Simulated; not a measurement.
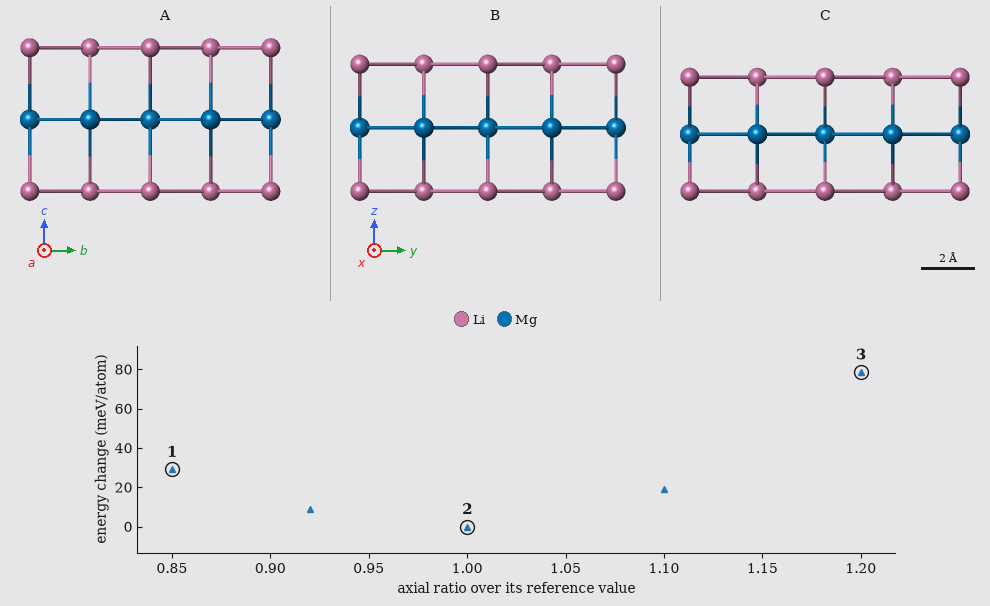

Crystalline LiMg (Cmmm): the ratio of the cell's length along z to its lengths across, counted as 1 for the reference, is changed at fixed volume (a c/a path), with the atoms kept at their fractional coordinates. x, y and z are the Cartesian axes of the input. The frames are shuffled; the numbered points of the plot belong to them. Style: ball-and-stick. Shown: the conventional cell (2 times the calculation's cell), repeated 3 × 2 × 1 with one cell outlined, along the a axis. Lengths and directions refer to the drawn axes.

Theory: DFT LDA, scalar-relativistic, plane waves, PAW. Settings: plane-wave cutoff 420 eV; k-point mesh 18 × 18 × 12; occupations gaussian; smearing width 0.15 eV; no spin polarisation. Energies (free energies at the smearing named) are counted from the cell as listed in its source, which wasn't relaxed.

Which frame belongs to which numbered point?

Answer. Point 1 is frame C (the relative ratio 0.85, 29.1 meV/atom); 2 is frame B (the relative ratio 1.00, 0.0 meV/atom); 3 is frame A (the relative ratio 1.20, 78.6 meV/atom). Of the computed points the lowest is at the relative ratio 1.00, 0.0 meV/atom. The unrelaxed reference is under a pressure of −1.2 GPa. The distortion keeps the space group Cmmm. At the relative ratio 1.20 the cell of the drawing goes a 3.449 → 3.246 Å, b 4.924 → 4.634 Å, c 4.888 → 5.520 Å.

Cost: 5 of the runs behind this (LDA single point; inputs of 2 atoms) took 10 to 14 s of wall time each (median 11 s), on one thread (processor not recorded). The program was a development build.
